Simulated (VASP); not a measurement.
```yaml
crystal:
  lattice:
    - [3.12463, 0.00000, 0.00000]
    - [-1.56231, 2.70601, 0.00000]
    - [0.00000, 0.00000, 16.89579]
  atoms:
    - { symbol: Ta, position: [0.00000, 0.00000, 0.00000] }
    - { symbol: Ta, position: [0.66667, 0.33333, 0.33333] }
    - { symbol: Ta, position: [0.33333, 0.66667, 0.66667] }
    - { symbol: Na, position: [0.33333, 0.66667, 0.16667] }
    - { symbol: Na, position: [0.00000, 0.00000, 0.50000] }
    - { symbol: Na, position: [0.66667, 0.33333, 0.83333] }
    - { symbol: N, position: [0.00000, 0.00000, 0.26882] }
    - { symbol: N, position: [0.66667, 0.33333, 0.60215] }
    - { symbol: N, position: [0.33333, 0.66667, 0.93549] }
    - { symbol: N, position: [0.66667, 0.33333, 0.06451] }
    - { symbol: N, position: [0.33333, 0.66667, 0.39785] }
    - { symbol: N, position: [0.00000, 0.00000, 0.73118] }
```

Space group R-3m; a structure from a database of computed crystals, not necessarily the ambient phase; computed pressure about 4 GPa in this cell.

Theory: VASP, Kohn-Sham DFT of a periodic cell, PBE, VASP PAW PBE potentials, recommended.

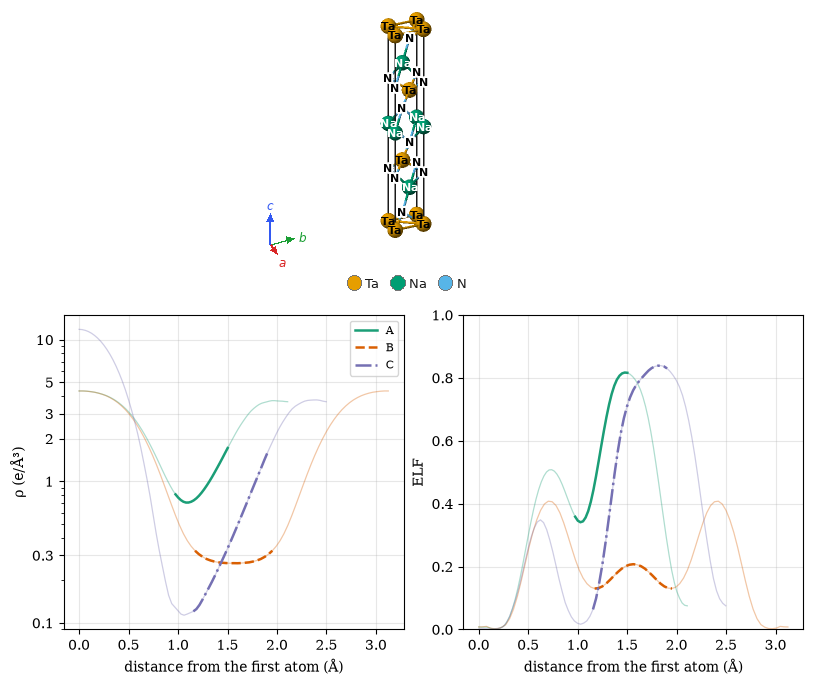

NaTaN2. Valence electron density and ELF along straight lines between neighbouring atoms. Thin, pale parts lie inside the atomic spheres. The structure is drawn too.

In a PAW calculation such maps are meaningful between the atoms, not at the nuclei.

Which curve belongs to which contact (Na–N, Ta–N and Ta–Ta)? The first atom named is at distance zero.

Curve A: Ta–N (2.11 Å): the density is about 0.72 e/Å³ at the midpoint; the ELF peaks at about 0.80 in the valence shell of N, 0.6 Å from its nucleus, and drops to about 0.35 between the two atoms. Curve B: Ta–Ta (3.12 Å): the density is about 0.26 e/Å³ at the midpoint; the ELF is about 0.20 at the midpoint: no localised pair shows between them. Curve C: Na–N (2.50 Å): ρ at the midpoint is about 0.15 e/Å³; the ELF peaks at about 0.85 in the valence shell of N, 0.7 Å from its nucleus, and is about 0.20 at the midpoint; an ionic contact with no shared pair.

The PBE single point behind this (4 atoms in its input) took 5.4 min on one MPI rank of Intel Xeon Platinum 8488C (Sapphire Rapids). Launch command: `mpirun -np 1 vasp_std > vasp.out`. The host was shared with other jobs.
